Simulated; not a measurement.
## Band-structure calculation of Ta3N5 (part 2 of 2)

The same run, continued: Ta3N5 (Cmcm, 16 atoms in the cell); DFT, HSE06, plane waves, PAW, no spin polarisation; cutoff 420 eV, 4×4×2 k-mesh, fixed occupations. The structure derives from a Materials Project entry. The geometry comes from this level: r2SCAN.

Geometry of the input (Å; fractional positions):
```
1.9362  -5.1301  0.0000
1.9362  5.1301  0.0000
0.0000  0.0000  10.2973
Ta 0.1967  0.8033  0.7500
Ta 0.8667  0.1333  0.9400
Ta 0.1333  0.8667  0.0600
Ta 0.1333  0.8667  0.4400
Ta 0.8033  0.1967  0.2500
Ta 0.8667  0.1333  0.5600
N  0.0470  0.9530  0.8813
N  0.6921  0.3079  0.0741
N  0.3079  0.6921  0.9259
N  0.6921  0.3079  0.4259
N  0.2370  0.7630  0.2500
N  0.3079  0.6921  0.5741
N  0.0470  0.9530  0.6187
N  0.9530  0.0470  0.3813
N  0.7630  0.2370  0.7500
N  0.9530  0.0470  0.1187
```

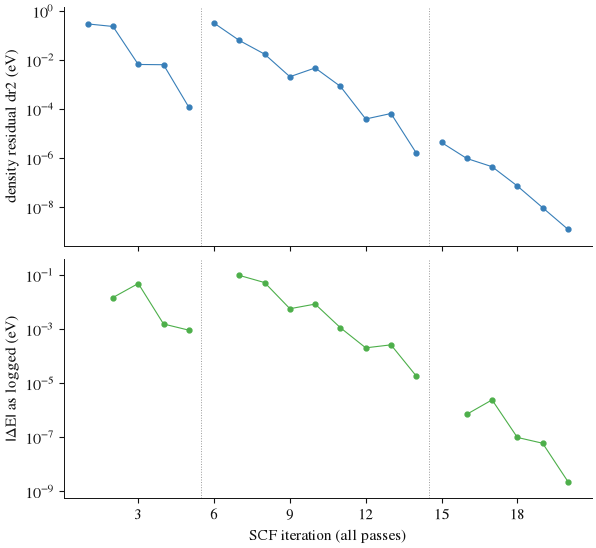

Figure 1. Convergence of the self-consistent field: density residual dr2 and size of the energy change against the SCF iteration. The run starts with a semilocal functional; after that each stretch between dotted lines is one SCF of the hybrid functional between two exact rebuilds of the exchange operator by the outer loop. Early passes are stopped at a loose threshold. The passes take 5, 9 and 6 iterations.

```
hybrid outer 2: dexx = +3.439e-6 eV, tail = 3.04e-8 eV, Δε = 1.42e-3 eV (about 2.47e-5 eV left of the loop's levels), ΔF = 6.39e-3 eV/Å (tail 5.17e-4)
the search or the solves at the SCF's close seem to have found levels that the self-consistency loop had missed (the run counts 1). By its estimate they hold under 1e-12 electrons; where the run keeps them, the occupations were computed again with them
NSCF: frozen V_eff on 11 k-points
hybrid SCF converged: 2 outer / 15 inner (+5 warm-up), last move |dexx| = 3.44e-6 eV, tail = 3.04e-8 eV
Stability not checked: this state was not tested for a lower state beside it, because the functional holds exact exchange (a hybrid, or Hartree-Fock), whose exchange loop this test does not read (fock_operator; see scf.lower_state_search)
Free energy (F): -63453.125467 eV
Frozen-core exchange: fock
Harris-Foulkes:  -63453.125467 eV  (|F-HF|=4.15e-10)
Internal energy: -63453.125467 eV  (E = F + TS)
E sigma→0 (E₀):  -63453.125467 eV
Fermi energy:    11.254988 eV
--- Per-component energies (eV) ---
  E_band       = -1242.702564
  E_kinetic    = 3486.283795
  E_local      = -7431.194973  (includes V_loc(G=0)·N_el)
  E_nonlocal   = 545.305544
  E_hartree    = 2623.912755
  E_xc         = -1528.046962
  E_vxc        = -1579.518057  (∫ρ·V_xc dr)
  E_exx        = -351.922800  (= α·E_x^exact, valence–valence)
  E_paw        = -51680.889110  (= ΣΔE_a)
  E_vpaw       = -807.559456  (= ΣTr[D̂ρ^β])
  E_aug_tail   = 0.001819  (compensation charges beyond the density's cutoff)
  E_ewald      = -9096.236151
  E_core_change = -20.339381  (= ΣΔE_core)
  E_smearing   = -0.000000  (= −TS)
  E_closure    = -0.000001  (closes the sum)
  Σ components = -63453.125467   (vs F -63453.125467, Δ=7.28e-12)
--- Forces (eV/Å), atoms counted from 1 ---
  atom   1  Ta     0.00000000     0.02130582     0.00000000
  atom   2  Ta    -0.00000000    -0.02171601     0.07585476
  atom   3  Ta     0.00000000     0.02171601    -0.07585476
  atom   4  Ta     0.00000000     0.02171601     0.07585476
  atom   5  Ta     0.00000000    -0.02130582    -0.00000000
  atom   6  Ta    -0.00000000    -0.02171601    -0.07585476
  atom   7  N      0.00000000    -0.00081112     0.11086598
  atom   8  N     -0.00000000    -0.11976936     0.04882216
  atom   9  N     -0.00000000     0.11976936    -0.04882216
  atom  10  N     -0.00000000    -0.11976936    -0.04882216
  atom  11  N      0.00000000     0.04374090     0.00000000
  atom  12  N     -0.00000000     0.11976936     0.04882216
  atom  13  N      0.00000000    -0.00081112    -0.11086598
  atom  14  N      0.00000000     0.00081112     0.11086598
  atom  15  N      0.00000000    -0.04374090    -0.00000000
  atom  16  N      0.00000000     0.00081112    -0.11086598
  max |Σ_I F_I| component: 1.39e-17 eV/Å
--- Stress (GPa, compression-positive) ---
       -0.745791      -0.000000       0.000000
       -0.000000      -1.680975      -0.000000
        0.000000      -0.000000      -2.021879
  P = ⅓ Tr σ = -1.4829 GPa (-14.829 kbar)
--- Band table (eV; the first three rows and the last of 14) ---
  k-point 0: bands = ["-60.2786", "-60.2778", "-60.0771", "-60.0766", "-60.0493", "-60.0490", "-25.6235", "-25.6028", "-25.5610", "-25.4223", "-25.4192", "-25.4147", "-25.4068", "-25.3754", "-25.2284", "-25.2131", "-25.1857", "-25.1851", "-25.1842", "-25.1702", "-25.1585", "-25.1242", "-25.0510", "-25.0198", "-5.8698", "-4.9305", "-4.7170", "-4.0335", "-3.9015", "-3.8018", "-3.3351", "-3.2383", "-2.9931", "-2.9813", "4.9659", "5.3626", "5.6743", "5.8741", "5.9479", "6.1954", "6.2322", "6.3598", "6.4747", "6.5597", "6.5685", "6.6616", "7.0037", "7.1295", "7.5914", "7.6866", "8.0929", "8.1038", "8.4675", "8.7377", "9.3633", "9.3951", "9.8728", "9.9897", "10.1988", "10.2914", "10.3882", "10.6932", "10.9166", "11.2550", "13.7928", "14.0121", "14.4742", "14.8492", "15.2475", "15.3837", "15.6004", "15.9826"]
  k-point 1: bands = ["-60.2782", "-60.2782", "-60.0768", "-60.0768", "-60.0492", "-60.0492", "-25.6124", "-25.6124", "-25.5199", "-25.5199", "-25.4148", "-25.4148", "-25.3709", "-25.3709", "-25.2011", "-25.2011", "-25.1948", "-25.1948", "-25.1623", "-25.1623", "-25.1561", "-25.1561", "-25.0406", "-25.0406", "-5.5560", "-5.5560", "-4.2780", "-4.2780", "-3.7588", "-3.7588", "-3.2292", "-3.2292", "-3.0763", "-3.0763", "5.3602", "5.3602", "5.4727", "5.4727", "5.9909", "5.9909", "6.0844", "6.0844", "6.7306", "6.7306", "6.8308", "6.8308", "7.0440", "7.0440", "7.5330", "7.5330", "7.9272", "7.9272", "9.2250", "9.2250", "9.3414", "9.3414", "10.0458", "10.0458", "10.2029", "10.2029", "10.4822", "10.4822", "10.6696", "10.6696", "13.9156", "13.9156", "14.8544", "14.8544", "15.0483", "15.0483", "15.9225", "15.9225"]
  k-point 2: bands = ["-60.2778", "-60.2773", "-60.0745", "-60.0743", "-60.0510", "-60.0507", "-25.6223", "-25.6009", "-25.5398", "-25.4829", "-25.4566", "-25.4467", "-25.4311", "-25.3741", "-25.2759", "-25.2423", "-25.2281", "-25.1919", "-25.1729", "-25.1635", "-25.1412", "-25.1169", "-25.0494", "-25.0385", "-5.3238", "-4.3920", "-4.2034", "-3.7210", "-3.6752", "-3.5396", "-3.2347", "-3.1787", "-2.8961", "-2.8859", "4.7643", "4.9609", "4.9899", "5.6712", "5.8981", "5.9114", "5.9858", "6.3060", "6.3164", "6.3477", "6.3703", "6.6735", "6.8675", "6.8750", "7.3454", "7.3872", "8.1081", "8.4457", "8.6049", "9.0334", "9.2831", "9.3529", "9.4276", "9.4845", "9.7049", "10.2332", "10.2544", "10.4975", "10.6296", "11.1379", "14.2806", "14.9211", "15.0964", "15.3164", "15.3322", "15.3733", "15.6832", "15.8548"]
  k-point 13: bands = ["-60.2782", "-60.2782", "-60.0677", "-60.0677", "-60.0584", "-60.0584", "-25.6141", "-25.6141", "-25.4379", "-25.4379", "-25.4206", "-25.4206", "-25.4083", "-25.4083", "-25.2643", "-25.2643", "-25.2293", "-25.2293", "-25.1276", "-25.1276", "-25.0980", "-25.0980", "-25.0745", "-25.0745", "-5.1156", "-5.1156", "-4.4172", "-4.4172", "-3.8696", "-3.8696", "-3.5829", "-3.5829", "-2.9782", "-2.9782", "5.1359", "5.1359", "5.4561", "5.4561", "5.8246", "5.8246", "6.0660", "6.0660", "6.7931", "6.7931", "6.9860", "6.9860", "7.1072", "7.1072", "8.2715", "8.2715", "8.8382", "8.8382", "8.9981", "8.9981", "9.0456", "9.0456", "9.3950", "9.3950", "9.8065", "9.8065", "9.9295", "9.9295", "10.6455", "10.6455", "13.9006", "13.9006", "15.0224", "15.0224", "15.4140", "15.4140", "15.9318", "15.9318"]
```

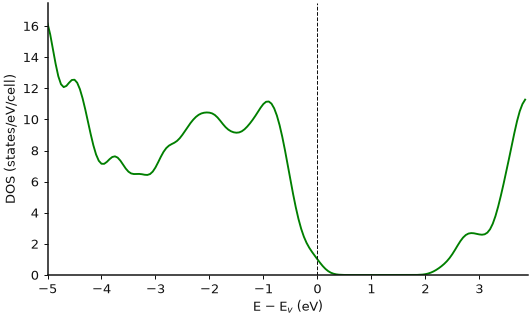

Figure 2. Density of states (the curve is built from the levels of the k mesh with Gaussians 0.4 eV wide, which also blur the band edges), with energies from the valence-band top. There is a gap of 2.30 eV on the k-point mesh. Small ripples come from the finite k-point mesh.

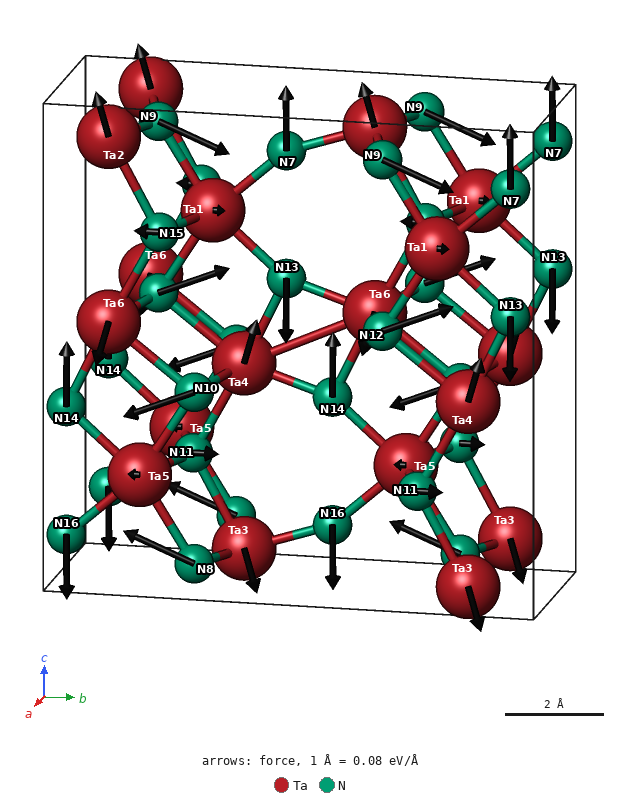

Figure 3. Forces on the atoms as black arrows (ball-and-stick view of the cell 2 times as large as that of the calculation, set on its symmetry axes, seen slightly off an axis; atoms are numbered from 1 in the order of the input). The largest act on N8, N9, N10, N12 (0.13 eV/Å); N7, N13, N14, N16 (0.11 eV/Å); Ta2, Ta3, Ta4, Ta6 (0.08 eV/Å); N11, N15 (0.04 eV/Å). The geometry is not a stationary point of this energy.

Run time: the HSE06 single point behind this (16 atoms in its input) needed 1.7 min of wall time on one NVIDIA H100 GPU, with 2 threads of AMD EPYC 7R13 (Zen 3). The host was shared, and the program was a development build.
